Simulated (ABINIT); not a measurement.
# Te (R-3m) in ABINIT: a series of runs

Aim: see how the results for Te move with the level of theory and the settings. Levels: LDA, PBEsol. Tasks: relaxation of cell and atoms, single point.

Everything below comes from runs of ABINIT 10.8.3 (patched build). Logs are shortened: lines on timing, memory, paths and dates and some standing lists are left out, and cuts for length are marked. The log counts tension as positive stress, the text compression.

## 1. The crystal as given

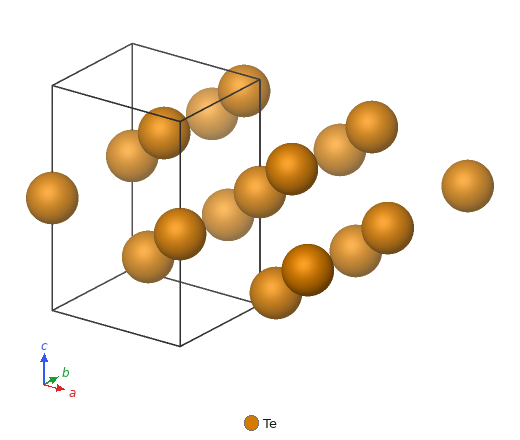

The structure, seen slightly off an axis (tellurium orange).

This isn't the form of Te at room conditions, which is trigonal, of chains.

## 2. Relaxation of cell and atoms, LDA

The input, run.abi:

```
pp_dirpath "./"
pseudos "Te.upf"

acell 3.1541904739 3.1541904739 3.1541904739 Angstrom
rprim
     0.7310605881     0.4220780273     0.5360975242
    -0.7310605881     0.4220780273     0.5360975242
     0.0000000000    -0.8441560546     0.5360975242
ntypat 1
znucl 52
natom 1
typat 1
chkprim 0
chksymtnons 0
tolsym 1.0e-6
xred
            1/2            1/2            1/2

ecut 40.0
ecutsm 0.5

kptopt 1
ngkpt 7 7 7
nshiftk 1
shiftk 0.0 0.0 0.0

ixc 7

nband 12
occopt 3
tsmear 0.00183747

nstep 80
tolvrs 1.0e-12

iomode 3
prteig 0
prtebands 0
prtwf 0
prtden 0

ionmov 2
optcell 2
ntime 50
tolmxf 2.0e-5
dilatmx 1.08
```

Potentials or basis: PseudoDojo NC SR LDA v0.4.1 standard.

Command:

```
$ abinit run.abi > log 2>&1
```

run.abo:

```text
.Version 10.8.3 of ABINIT
 Symmetries : space group R-3 m (#166); Bravais hR (rhombohedral)
================================================================================
 Values of the parameters that define the memory need of the present run
     intxc =       0    ionmov =       2      iscf =       7    lmnmax =       6
     lnmax =       6     mgfft =      40  mpssoang =       3    mqgrid =    3001
     natom =       1  nloc_mem =       1    nspden =       1   nspinor =       1
    nsppol =       1      nsym =      12    n1xccc =    2501    ntypat =       1
    occopt =       3   xclevel =       1
       mpw =        3238          nfft =       64000          nkpt =          44
================================================================================
================================================================================

--------------------------------------------------------------------------------
------------- Echo of variables that govern the present computation ------------
--------------------------------------------------------------------------------
 -outvars: echo values of preprocessed input variables --------
            acell      5.9605561446E+00  5.9605561446E+00  5.9605561446E+00 Bohr
              amu      1.27600000E+02
          chkprim           0
      chksymtnons           0
          dilatmx      1.08000000E+00
             ecut      4.00000000E+01 Hartree
           ecutsm      5.00000000E-01 Hartree
           ionmov           2
              ixc           7
         kptrlatt        7    0    0      0    7    0      0    0    7
          kptrlen      4.17238930E+01
            natom           1
            nband          12
            ngfft          40      40      40
             nkpt          44
            nstep          80
             nsym          12
            ntime          50
           ntypat           1
           occopt           3
          optcell           2
           prtden           0
        prtebands           0
           prteig           0
            prtwf           0
            rprim      7.3106058810E-01  4.2207802730E-01  5.3609752420E-01
                      -7.3106058810E-01  4.2207802730E-01  5.3609752420E-01
                       0.0000000000E+00 -8.4415605460E-01  5.3609752420E-01
          spgroup         166
           tolmxf      2.00000000E-05
           tolsym      1.00000000E-06
           tolvrs      1.00000000E-12
           tsmear      1.83747000E-03 Hartree
            typat      1
           xangst      1.0699848460E-16 -8.7196288992E-17  2.5364305559E+00
            xcart      2.0219783178E-16 -1.6477710539E-16  4.7931590880E+00
             xred      5.0000000000E-01  5.0000000000E-01  5.0000000000E-01
            znucl       52.00000

================================================================================

 chkinp: Checking input parameters for consistency.

================================================================================
== DATASET  1 ==================================================================

--- !DatasetInfo
iteration_state: {dtset: 1, }
dimensions: {natom: 1, nkpt: 44, mband: 12, nsppol: 1, nspinor: 1, nspden: 1, mpw: 3238, }
cutoff_energies: {ecut:  40.0, pawecutdg:  -1.0, }
electrons: {nelect:   1.60000000E+01, charge:   0.00000000E+00, occopt:   3.00000000E+00, tsmear:   1.83747000E-03, }
meta: {optdriver: 0, ionmov: 2, optcell: 2, iscf: 7, paral_kgb: 0, }
...

 Exchange-correlation functional for the present dataset will be:
  LDA: Perdew-Wang 92 LSD fit to Ceperley-Alder data - ixc=7
  J.P.Perdew and Y.Wang, PRB 45, 13244 (1992)

 Real(R)+Recip(G) space primitive vectors, cartesian coordinates (Bohr,Bohr^-1):
 R(1)=  4.3575277  2.5158198  3.1954394  G(1)=  0.1147440  0.0662475  0.1043153
 R(2)= -4.3575277  2.5158198  3.1954394  G(2)= -0.1147440  0.0662475  0.1043153
 R(3)=  0.0000000 -5.0316396  3.1954394  G(3)=  0.0000000 -0.1324949  0.1043153
 Unit cell volume ucvol=  2.1018490E+02 bohr^3
 Angles (23,13,12)=  9.39507615E+01  9.39507615E+01  9.39507615E+01 degrees

 getcut: wavevector=  0.0000  0.0000  0.0000  ngfft=  40  40  40
         ecut(hartree)=     46.656   => boxcut(ratio)=   2.18335

--- Pseudopotential description ------------------------------------------------
- pspini: atom type   1  psp file is ./Te.upf
  52.00000  16.00000  180309                  znucl, zion, pspdat
12 -1012 2 -1 1278                            pspcod,pspxc,lmax,lloc,mmax
     nproj     2     2     2

   5.78483132E+02                                ecore*ucvol(ha*bohr**3)
--------------------------------------------------------------------------------

================================================================================

=== [ionmov= 2] Broyden-Fletcher-Goldfarb-Shanno method (forces)
================================================================================

--- Iteration: ( 1/50) Internal Cycle: (1/1)
--------------------------------------------------------------------------------

---SELF-CONSISTENT-FIELD CONVERGENCE--------------------------------------------

--- !BeginCycle
iteration_state: {dtset: 1, itime: 1, icycle: 1, }
solver: {iscf: 7, nstep: 80, nline: 4, wfoptalg: 0, }
tolerances: {tolvrs: 1.00E-12, }
...

     iter   Etot(hartree)      deltaE(h)  residm     vres2
 ETOT  1  -104.60040854623    -1.046E+02 1.332E-01 2.500E-01
 ETOT  2  -104.62980273699    -2.939E-02 5.036E-03 7.829E-01
 ETOT  3  -104.62989900493    -9.627E-05 1.162E-03 2.476E-01
 ETOT  4  -104.62994229816    -4.329E-05 6.750E-04 1.802E-04
 ETOT  5  -104.62994234244    -4.428E-08 3.318E-04 1.271E-06
 ETOT  6  -104.62994234251    -6.835E-11 1.789E-04 1.669E-07
 ETOT  7  -104.62994234253    -2.035E-11 1.453E-04 1.837E-08
 ETOT  8  -104.62994234253    -2.842E-12 5.526E-05 2.013E-12
 ETOT  9  -104.62994234253     4.121E-13 5.655E-05 3.112E-13

 At SCF step    9       vres2   =  3.11E-13 < tolvrs=  1.00E-12 =>converged.

 Cartesian components of stress tensor (hartree/bohr^3)
  sigma(1 1)=  5.56172675E-05  sigma(3 2)=  0.00000000E+00
  sigma(2 2)=  5.56172696E-05  sigma(3 1)=  0.00000000E+00
  sigma(3 3)=  2.69073582E-05  sigma(2 1)=  0.00000000E+00
[... 751 lines left out ...]
 Cartesian coordinates (xcart) [bohr]
  2.05890997214812E-16 -1.69041605500969E-16  4.84363123759706E+00
 Reduced coordinates (xred)
  5.00000000000000E-01  5.00000000000000E-01  5.00000000000000E-01
 Cartesian forces (fcart) [Ha/bohr]; max,rms= 0.00000E+00 0.00000E+00 (free atoms)
 -0.00000000000000E+00 -0.00000000000000E+00 -0.00000000000000E+00
 Gradient of E wrt nuclear positions in reduced coordinates (gred)
  0.00000000000000E+00  0.00000000000000E+00 -0.00000000000000E+00
 Scale of Primitive Cell (acell) [bohr]
  5.91415412886688E+00  5.91415412886688E+00  5.91415412862006E+00
 Real space primitive translations (rprimd) [bohr]
  4.29099752665772E+00  2.47740857691145E+00  3.22908749173137E+00
 -4.29099752665772E+00  2.47740857691145E+00  3.22908749173137E+00
  0.00000000000000E+00 -4.95481715382290E+00  3.22908749173137E+00
 Unitary Cell Volume (ucvol) [Bohr^3]=  2.05961935182837E+02
 Angles (23,13,12)= [degrees]
  9.30287624966225E+01  9.30287624966225E+01  9.30287625012849E+01
 Lengths [Bohr]
  5.91415412886688E+00  5.91415412886688E+00  5.91415412862006E+00
 Stress tensor in cartesian coordinates (strten) [Ha/bohr^3]
  8.33129425344137E-09  0.00000000000000E+00  0.00000000000000E+00
  0.00000000000000E+00  8.33345645268047E-09  0.00000000000000E+00
  0.00000000000000E+00  0.00000000000000E+00  3.93169272278060E-08
 Total energy (etotal) [Ha]= -1.04630097432211E+02

 Difference of energy with previous step (new-old):
           Absolute (Ha)=-1.34721E-08
           Relative     =-1.28760E-10

 At Broyd/MD step   9, gradients are converged :
  max grad (force/stress) = 3.9317E-06 < tolmxf= 2.0000E-05 ha/bohr (free atoms)

================================================================================

 ----iterations are completed or convergence reached----

 Mean square residual over all n,k,spin=   25.942E-13; max=  11.339E-10
 reduced coordinates (array xred) for    1 atoms
       0.500000000000      0.500000000000      0.500000000000
 rms dE/dt=  0.0000E+00; max dE/dt=  0.0000E+00; dE/dt below (all hartree)
    1       0.000000000000      0.000000000000      0.000000000000

 cartesian coordinates (angstrom) at end:
    1      0.00000000000000    -0.00000000000000     2.56313926721539

 cartesian forces (hartree/bohr) at end:
    1     -0.00000000000000    -0.00000000000000    -0.00000000000000
 frms,max,avg= 0.0000000E+00 0.0000000E+00   0.000E+00  0.000E+00  0.000E+00 h/b

 cartesian forces (eV/Angstrom) at end:
    1     -0.00000000000000    -0.00000000000000    -0.00000000000000
 frms,max,avg= 0.0000000E+00 0.0000000E+00   0.000E+00  0.000E+00  0.000E+00 e/A
 length scales=  5.914154128867  5.914154128867  5.914154128620 bohr
              =  3.129635584641  3.129635584641  3.129635584510 angstroms
 Fermi (or HOMO) energy (hartree) =   0.21295   Average Vxc (hartree)=  -0.38773
 Eigenvalues (hartree) for nkpt=  44  k points:
 kpt#   1, nband= 12, wtk=  0.00292, kpt=  0.0000  0.0000  0.0000 (reduced coord)
  -1.16396   -1.16396   -1.16120   -1.16120   -1.16067   -0.31185    0.24790    0.26132
   0.26132    0.43818    0.43818    0.45312
      occupation numbers for kpt#   1
   2.00000    2.00000    2.00000    2.00000    2.00000    2.00000    0.00000    0.00000
   0.00000    0.00000    0.00000    0.00000
 prteigrs : prtvol=0 or 1, do not print more k-points.

--- !EnergyTerms
iteration_state     : {dtset: 1, itime: 9, icycle: 1, }
comment             : Components of total free energy in Hartree
kinetic             :  5.68234888095575E+01
hartree             :  2.50027674542823E+01
xc                  : -2.42652198694336E+01
Ewald energy        : -6.15283032249903E+01
psp_core            :  2.80868953687309E+00
local_psp           : -7.45719520635597E+01
non_local_psp       : -2.88993875340648E+01
internal            : -1.04629916891335E+02
'-kT*entropy'       : -1.80540875233805E-04
total_energy        : -1.04630097432211E+02
total_energy_eV     : -2.84712999418251E+03
band_energy         : -1.16716933095385E+01
...

 Cartesian components of stress tensor (hartree/bohr^3)
  sigma(1 1)=  8.33129425E-09  sigma(3 2)=  0.00000000E+00
  sigma(2 2)=  8.33345645E-09  sigma(3 1)=  0.00000000E+00
  sigma(3 3)=  3.93169272E-08  sigma(2 1)=  0.00000000E+00

-Cartesian components of stress tensor (GPa)         [Pressure= -5.4901E-04 GPa]
- sigma(1 1)=  2.45115140E-04  sigma(3 2)=  0.00000000E+00
- sigma(2 2)=  2.45178754E-04  sigma(3 1)=  0.00000000E+00
- sigma(3 3)=  1.15674394E-03  sigma(2 1)=  0.00000000E+00

== END DATASET(S) ==============================================================
================================================================================

 -outvars: echo values of variables after computation  --------
            acell      5.9141541289E+00  5.9141541289E+00  5.9141541286E+00 Bohr
           etotal     -1.0463009743E+02
            fcart     -0.0000000000E+00 -0.0000000000E+00 -0.0000000000E+00
            rprim      7.2554712528E-01  4.1889482806E-01  5.4599312452E-01
                      -7.2554712528E-01  4.1889482806E-01  5.4599312452E-01
                       0.0000000000E+00 -8.3778965615E-01  5.4599312455E-01
           strten      8.3312942534E-09  8.3334564527E-09  3.9316927228E-08
                       0.0000000000E+00  0.0000000000E+00  0.0000000000E+00
           xangst      1.0895282358E-16 -8.9452965265E-17  2.5631392672E+00
             xred      5.0000000000E-01  5.0000000000E-01  5.0000000000E-01
 Calculation completed.
```

Wall time 3.3 min (1 thread of Intel Xeon 6975P-C (Granite Rapids), shared host); peak memory 0.09 GiB.

Results:

| Property | Result |
| --- | --- |
| Free energy | -2847.1300 eV |
| Relaxed volume | 30.52 Å³/atom |
| Relaxed cell | a = 3.130 Å, b = 3.130 Å, c = 3.130 Å, α = 93.03°, β = 93.03°, γ = 93.03° |
| Space group after relaxing (to 0.05 Å) | R-3m (No. 166) |
| Energy gained by relaxing | 4.2 meV/atom |
| Ionic steps | 9 |
| Pressure after relaxing | 0.0 GPa |
| Band gap on the k mesh | none (metal or under the smearing width) |

Step by step:
| step | energy change (eV) | largest force (eV/Å) | pressure (GPa) | volume (Å³) |
| --- | --- | --- | --- | --- |
| 1 | 0.0000 | 0.0000 | -1.35 | 31.15 |
| 2 | -0.0011 | 0.0000 | -1.12 | 31.02 |
| 3 | -0.0035 | 0.0000 | 0.12 | 30.39 |
| 4 | -0.0035 | 0.0000 | 0.08 | 30.42 |
| 5 | -0.0039 | 0.0000 | -0.16 | 30.56 |
| 6 | -0.0041 | 0.0000 | -0.21 | 30.61 |
| 7 | -0.0042 | 0.0000 | -0.10 | 30.57 |
| 8 | -0.0042 | 0.0000 | -0.01 | 30.53 |
| 9 | -0.0042 | 0.0000 | 0.00 | 30.52 |

Final structure:
```
Te
1.0
     2.27070    1.31099    1.70876
    -2.27070    1.31099    1.70876
     0.00000   -2.62198    1.70876
Te
1
Direct
  0.50000 0.50000 0.50000
```

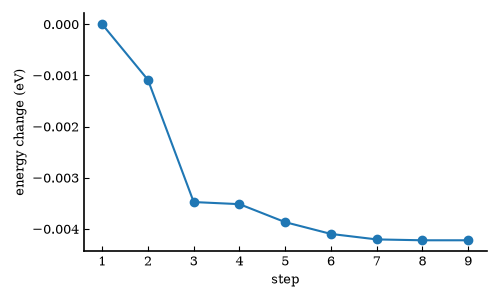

Energy along the run.

The run has no spin-orbit coupling, so splittings on Te are missing.

(Part 1 of 2 ends here.)
